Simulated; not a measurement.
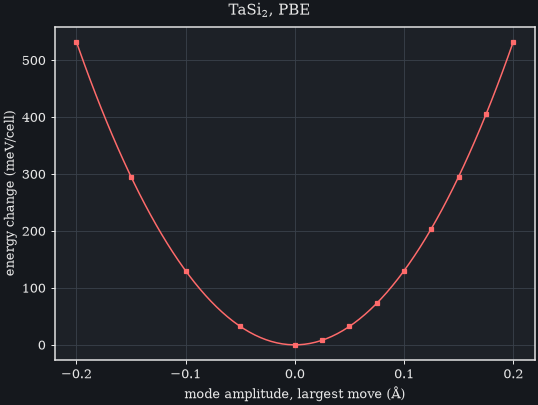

Plotted: energy change against mode amplitude for TaSi₂, space group P6_222 (No. 180).

Cell as given: a = 4.806 Å, b = 4.806 Å, c = 6.597 Å, α = 90.00°, β = 90.00°, γ = 120.00°; 9 atoms.

Computed with an electronic-structure code: a normal mode of the cell frozen into a crystal at growing amplitude, by plane-wave density functional theory with PAW datasets, free energies less that of the undisturbed cell; scalar-relativistic. Level: PBE, no spin polarisation.

- wave cutoff: 420 eV
- k mesh: 12×12×6
- occupations: Gaussian
- smearing width: 0.15 eV
- k shift: (0, 0, 0) (mesh steps)
- start: relaxed

The points at mode amplitude −0.15, −0.05, 0.1 and 0.2 follow from computed ones by symmetry.

Give the values behind the plot as a table.

```
mode amplitude, largest move (Å)  energy change (meV/cell)
                          -0.200                     532.4
                          -0.150                     295.6
                          -0.100                     130.2
                          -0.050                      32.4
                           0.000                       0.0
                           0.025                       8.1
                           0.050                      32.4
                           0.075                      73.0
                           0.100                     130.2
                           0.125                     204.2
                           0.150                     295.6
                           0.175                     404.8
                           0.200                     532.4
```

Cost: 9 of the runs behind this (PBE single point; inputs of 9 atoms) needed 33 to 39 s of wall time each (median 38 s), on 2 threads of Intel Xeon at 2.5 GHz (Skylake/Cascade Lake). Launch command: `dft run input.yaml --threads 2 --pin off --max-ram 5120MiB --backend cpu --events-out ev --progress --plain --runs-dir out`. The hosts were shared, so the times are rough. The program was a development build.
